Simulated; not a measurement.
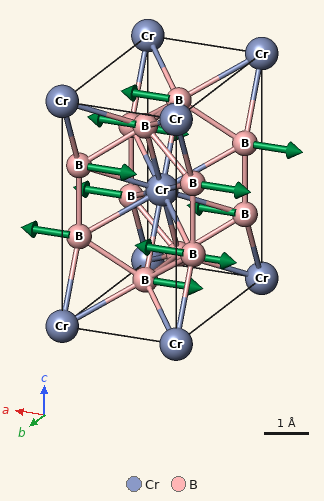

Normal modes of a crystal of CrB4, space group Immm (No. 71), at the zone centre. The optical levels lie at 395, 401, 471, 478, 488, 632, 674, 679, 706, 711, 845, 935 cm⁻¹. One mode is drawn. Displacements are drawn as green arrows; their common scale and sign are arbitrary. The picture is a ball-and-stick view of the conventional cell (2 times the calculation's cell), seen from a free direction. Lengths and directions refer to the drawn axes.

Theory: DFT PBE, scalar-relativistic, plane waves, PAW. (plane-wave cutoff 420 eV; k-point mesh 16 × 16 × 16; occupations fermi dirac; smearing width 0.15 eV; no spin polarisation)

The frequencies depend somewhat on the k-mesh and the smearing.

Q: To which level does it belong?

A: The level at 706 cm⁻¹. This is the B₂g mode, optical level 9 of 12, counted from below, Raman-active by symmetry. The Cr atoms stay at rest; all motion is along a; atoms of one kind move against one another, with no net shift of their sublattice; it stretches the B–B bonds (1.82 Å).

Timing: the PBE phonon run behind this needed 6.8 min of wall time on one thread of AMD EPYC 9R45 (Zen 5), with a peak memory of 2.1 GiB. The command was `dft run input.yaml --threads 1 --pin off --max-ram 2560MiB --backend cpu --events-out ev --progress --plain --runs-dir out`. The host was shared with other jobs. The program was a development build.
